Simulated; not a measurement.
The calculation's input:

```
crystal:
  lattice:
    - [3.5792263807, 0.0, 0.0]
    - [0.0, 3.5792263807, 0.0]
    - [0.0, 0.0, 3.5792263807]
  atoms:
    - { symbol: Gd, position: [0.0, 0.0, 0.0], spin: 7.0 }
    - { symbol: Mg, position: [0.5, 0.5, 0.5] }
magnetization:
  spin_polarized: true
kpoints:
  mp_grid: { grid: [9, 9, 9] }
scf:
  occupations: { method: fermi_dirac, width: 0.05 }
hamiltonian:
  xc: pbe
  pseudopotentials: { kind: paw }
output:
  forces: true
  stress: true
  eigenvalues: true
  populations: true
  write_density: true
  write_potential: true
  elf: true
  volumetric_format: npy
```

Launched as:

```sh
dft run input.yaml --threads 1 --pin off --max-ram 3072MiB --backend cpu --events-out ev --progress --plain --runs-dir out
```

Below, planes, directions and counts refer to the conventional cell (a = 3.58 Å, b = 3.58 Å, c = 3.58 Å, α = 90.00°, β = 90.00°, γ = 90.00°).

Space group Pm-3m; computed pressure about 11 GPa in this cell; spin-polarised.

Computed with DFT, PBE, PAW with the program's default frozen-core files, scalar-relativistic.

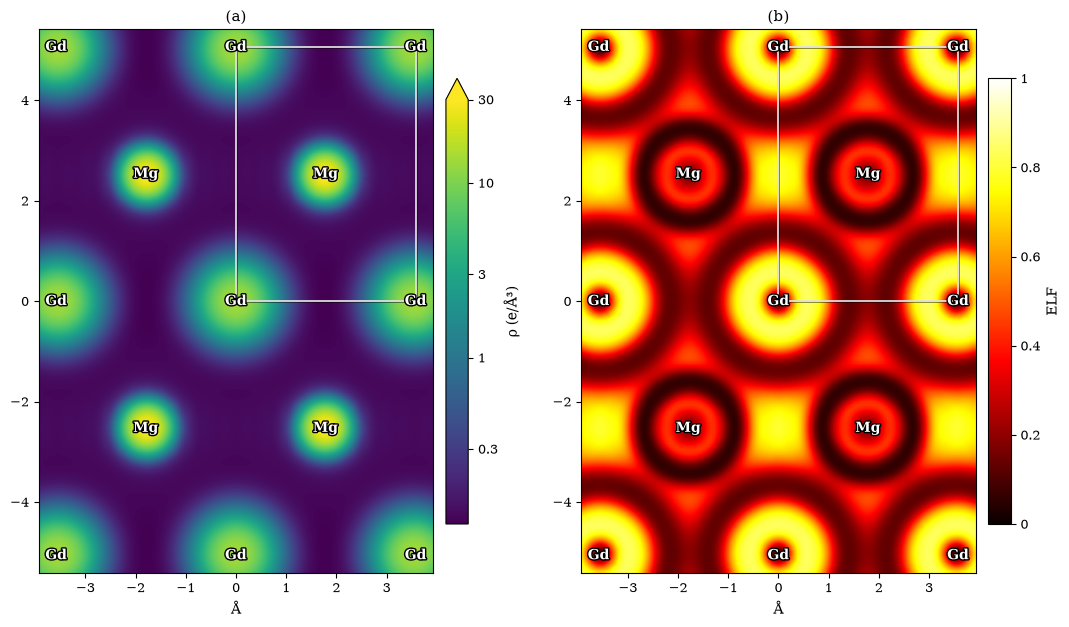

GdMg. (a) valence charge density (pseudo); (b) ELF on the (011) plane of the conventional cell.

The density is the valence pseudo-density of a PAW calculation; it isn't the true density close to the nuclei.

Question: What do the fields say about this system?

Answer:
- The plane passes through Gd and Mg nuclei.
- Gd–Mg (3.10 Å): ρ is about 0.14 e/Å³ halfway; the ELF is about 0.15 at the midpoint: no shared electron pair shows on this line.
- Between the atoms the lowest density in this plane is 0.11 e/Å³.
- The features right at Gd lie inside the PAW spheres, where the map follows smoothed inner orbitals and isn't to be read closely.

The run behind this (2 atoms in its input) took 7 s of wall time on one thread of Arm Neoverse V1, with a peak memory of 0.38 GiB. The host was shared, and the program was a development build.
